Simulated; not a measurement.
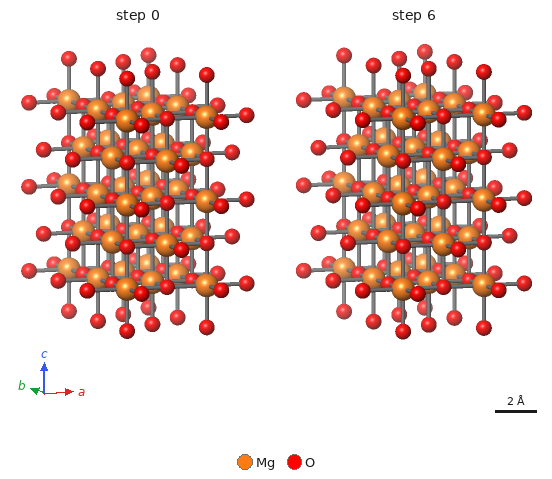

The structure of solid MgO (set up in Fm-3m) before (left) and after (right) a relaxation, at one scale.

The picture is a ball-and-stick view of the conventional cell (4 times the calculation's cell), repeated 1 × 2 × 2 with one cell outlined, seen slightly off an axis. Lengths and directions refer to the drawn axes.

Level of theory: DFT PBE, scalar-relativistic, plane waves, PAW. Settings: plane-wave cutoff 420 eV; k-point mesh 10 × 10 × 10; occupations gaussian; smearing width 0.02 eV; no spin polarisation; cell and atoms relaxed; force threshold 0.005 eV/Å; at most 80 steps.

> What changed between the two?

The energy falls by 8.3 meV per atom in 4 accepted moves (6 points after the start). All forces vanish by symmetry, so only the cell relaxes. Pressure: 6.91 GPa at the start and 0.03 GPa at the end. The SCF was repeated twice at an unchanged geometry on a basis and grid sized afresh for the cell, which shifted the energy by 1.8 meV per atom at most. No atom moves by more than 0.005 Å relative to the cell. The volume changes by +4.3 %, with a = b = c 4.194 → 4.254 Å (+1.4 %). Among the contacts that change: Mg–O 2.097 → 2.127 Å. The space group stays Fm-3m (No. 225).

The PBE cell relaxation behind this (2 atoms in its input) took 1.4 s (wall time) on 8 threads of Arm Neoverse V2, with a peak memory of 0.28 GiB. Launch command: `dft run input.yaml --threads 8 --pin off --max-ram 16384MiB --backend cpu --events-out ev --progress --plain --runs-dir out`. The host was shared, and the program was a development build.
